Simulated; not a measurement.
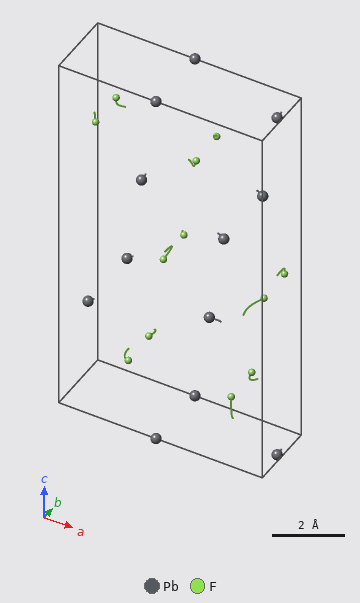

First-principles dynamics of an 18-atom cell of PbF2 (set up in Aea2), 70 fs long. Lines trace each atom's path, in the colour of its element; spheres stand at the starting positions. Seen slightly off an axis in the simulation cell.

Computed with DFT PBE+D3(BJ), scalar-relativistic, plane waves, PAW. Set-up: plane-wave cutoff 420 eV; k-point mesh 2 × 2 × 2; Fermi-Dirac smearing 0.103 eV; volume 1.04 times that of the reference cell; Nosé-Hoover thermostat (NVT); set temperature 1200 K; time step 2 fs.

The input:
```yaml
crystal:
  lattice:
    - [0.0, 0.0, 6.1018234307]
    - [-6.1033289855, 0.0, 0.0]
    - [0.0, -9.1246655647, -3.0509117153]
  atoms:
    - { symbol: Pb, position: [0.3108123333, 0.5, 0.6666666667] }
    - { symbol: Pb, position: [0.977479, 0.5, 1.0] }
    - { symbol: Pb, position: [0.6441456667, 0.5, 0.3333333333] }
    - { symbol: Pb, position: [0.8108123333, 0.0, 0.6666666667] }
    - { symbol: Pb, position: [0.477479, 0.0, 1.0] }
    - { symbol: Pb, position: [0.1441456667, 0.0, 0.3333333333] }
    - { symbol: F, position: [0.9636466667, 0.235227, 0.4950193333] }
    - { symbol: F, position: [0.6303133333, 0.235227, 0.8283526667] }
    - { symbol: F, position: [0.29698, 0.235227, 0.161686] }
    - { symbol: F, position: [0.135294, 0.764773, 0.838314] }
    - { symbol: F, position: [0.8019606667, 0.764773, 0.1716473333] }
    - { symbol: F, position: [0.4686273333, 0.764773, 0.5049806667] }
    - { symbol: F, position: [0.1303133333, 0.264773, 0.8283526667] }
    - { symbol: F, position: [0.79698, 0.264773, 0.161686] }
    - { symbol: F, position: [0.4636466667, 0.264773, 0.4950193333] }
    - { symbol: F, position: [0.9686273333, 0.735227, 0.5049806667] }
    - { symbol: F, position: [0.635294, 0.735227, 0.838314] }
    - { symbol: F, position: [0.3019606667, 0.735227, 0.1716473333] }
basis:
  ecutwfc: 420
kpoints:
  mp_grid: { grid: [2, 2, 2], shift: [0.5, 0.5, 0.5] }
hamiltonian:
  xc: pbe
  dispersion: d3bj
scf:
  occupations: { method: fermi_dirac, width: 0.1034 }
  lower_state_search: "off"
  convergence: { dr2_threshold: 1.0e-07 }
output:
  forces: true
  stress: true
md:
  timestep: 2.0
  n_steps: 35
  ensemble: nvt_nose_hoover
  temperature: 1200.0
  initial_velocities: maxwell_boltzmann
  seed: 6761
```

Run as
```bash
dft run input.yaml --threads 4 --pin off --max-ram 5120MiB --backend cpu --events-out ev --progress --plain --runs-dir out
```

### How do the atoms move?

In the second half of the run the atoms are, in the root-mean-square, this far from where they began (common drift taken out): F 0.37 Å, Pb 0.20 Å. The run lasts only 70 fs, too short to tell vibration from diffusion.

Cost: the PBE+D3(BJ) dynamics run behind this (18 atoms in its input) took 1.9 min (wall time) on 4 threads of Intel Xeon Platinum 8488C (Sapphire Rapids), with a peak memory of 1 GiB. The host was shared, so the time is rough. The program was a development build.
